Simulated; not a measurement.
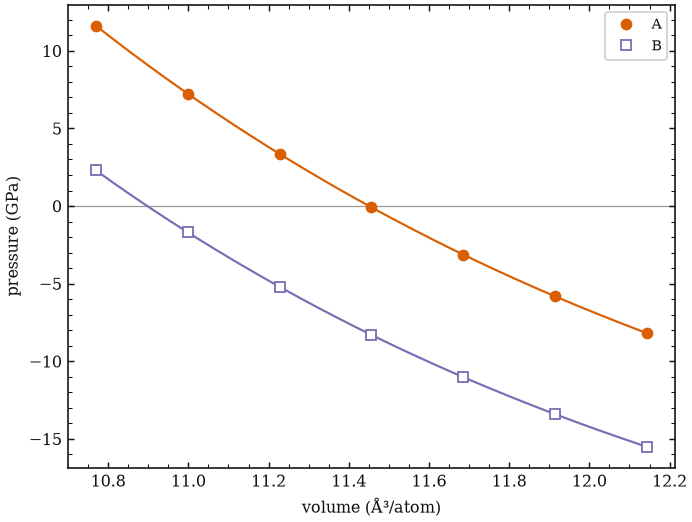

Plotted: pressure against volume, with one curve for each functional, for Cu (space group P6_3/mmc). The labels are replaced by letters. In alphabetical order the cases are: LDA; r2SCAN.

Calculation: plane-wave DFT, no spin polarisation; energies at scaled volumes of the given cell, shape and fractions fixed, counted from the fit's minimum, third-order Birch-Murnaghan fit. All runs: no spin polarisation.

- k mesh: 12×12×4
- occupations: Fermi–Dirac
- smearing width: 0.05 eV
- potentials: built-in PAW

### Which letter stands for which functional?

A: r2SCAN; B: LDA.

Caveats: the atomic fractions, and in a volume scan the shape, are frozen while scaling, which makes layered, chain and framework solids too stiff.

Cost: 16 timed runs behind this (inputs of 4 atoms) took 3.4 to 66 s of wall time each (median 7.9 s), on 2 threads of Arm Neoverse V1. The hosts were shared, so the times are rough. The program was a development build.
